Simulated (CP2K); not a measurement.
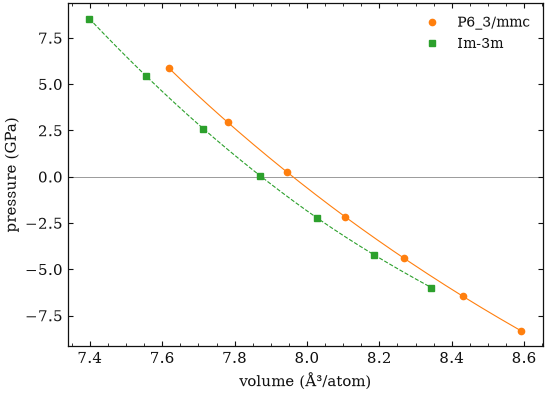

Plotted: pressure against volume, with one curve for each structure, for Be.

Method: DFT in Gaussian orbitals with a plane-wave density, no spin polarisation; energies at scaled volumes of the given cell, shape and fractions fixed, counted from the fit's minimum, third-order Birch-Murnaghan fit (CP2K 2026.2). Level: PBE.

```csv
setting,value
occupations,Fermi–Dirac
smearing width,0.05 eV
potentials,GTH PBE with UZH TZVP basis
density cutoff,11560 eV
```

Settings that differ: P6_3/mmc: k mesh 13×13×8; Im-3m: k mesh 15×15×15.

### Order the curves by fitted equilibrium volume, smallest first.

Im-3m 7.874, P6_3/mmc 7.961 Å³/atom.

### Order the curves by fitted bulk modulus, smallest first.

Im-3m 119.2, P6_3/mmc 124.0 GPa.

Note: the atomic fractions, and in a volume scan the shape, are frozen while scaling, which makes layered, chain and framework solids too stiff.

The computed values:

P6_3/mmc:
```tsv
volume (Å³/atom)	pressure (GPa)
7.6192	5.85
7.7813	2.93
7.9434	0.27
8.1055	-2.17
8.2676	-4.40
8.4297	-6.45
8.5918	-8.33
```

Im-3m:
```tsv
volume (Å³/atom)	pressure (GPa)
7.3989	8.53
7.5563	5.42
7.7137	2.59
7.8712	0.04
8.0286	-2.24
8.1860	-4.23
8.3434	-5.99
```

Time and hardware: of two timed runs behind this (PBE equation of state), the shorter needed 2.7 min of wall time and the longer 3.1 min, on one thread of Arm Neoverse V1 or Arm Neoverse V2. The hosts were shared, so the times are rough.
